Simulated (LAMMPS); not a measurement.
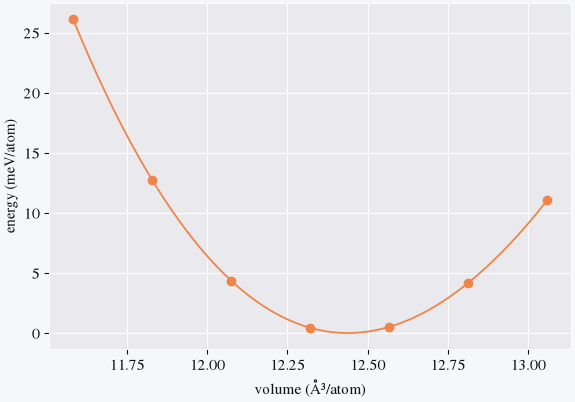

The picture above shows the energy against volume for AlFe, space group Pm-3m (No. 221).

The given structure:
```cif
data_structure
_symmetry_space_group_name_H-M 'P 1'
_symmetry_Int_Tables_number 1
_cell_length_a 2.9100
_cell_length_b 2.9100
_cell_length_c 2.9100
_cell_angle_alpha 90.000
_cell_angle_beta 90.000
_cell_angle_gamma 90.000
_cell_volume 24.64
loop_
_atom_site_label
_atom_site_type_symbol
_atom_site_fract_x
_atom_site_fract_y
_atom_site_fract_z
_atom_site_occupancy
Fe1 Fe 0.50000 0.50000 0.50000 1
Al1 Al 0.00000 0.00000 0.00000 1
```

Calculation (LAMMPS 22 Jul 2025 update 4): interatomic potential or force field; energies at scaled volumes of the given cell, shape and fractions fixed unless a setting frees them, counted from the fit's minimum, third-order Birch-Murnaghan fit.

```csv
setting,value
method,2NN MEAM
potentials,MoCoNiVFeAlCr_2nn.meam
```

From this curve and the settings, what does the calculation give for the pressure at the same points?

The pressure falls from 10.43 GPa at volume 11.58 Å³/atom to −5.45 GPa at 13.06 Å³/atom, and changes sign near 12.44 Å³/atom.

| volume (Å³/atom) | pressure (GPa) |
| --- | --- |
| 11.58 | 10.43 |
| 11.83 | 7.02 |
| 12.07 | 3.95 |
| 12.32 | 1.20 |
| 12.57 | −1.26 |
| 12.81 | −3.47 |
| 13.06 | −5.45 |

Time and hardware: the LAMMPS run behind this took 0.28 s (wall time) on one thread of Arm Neoverse N1. Launch command: `lmp -in in.lammps -log none -nocite`. The host was shared with other jobs, which can slow a run.
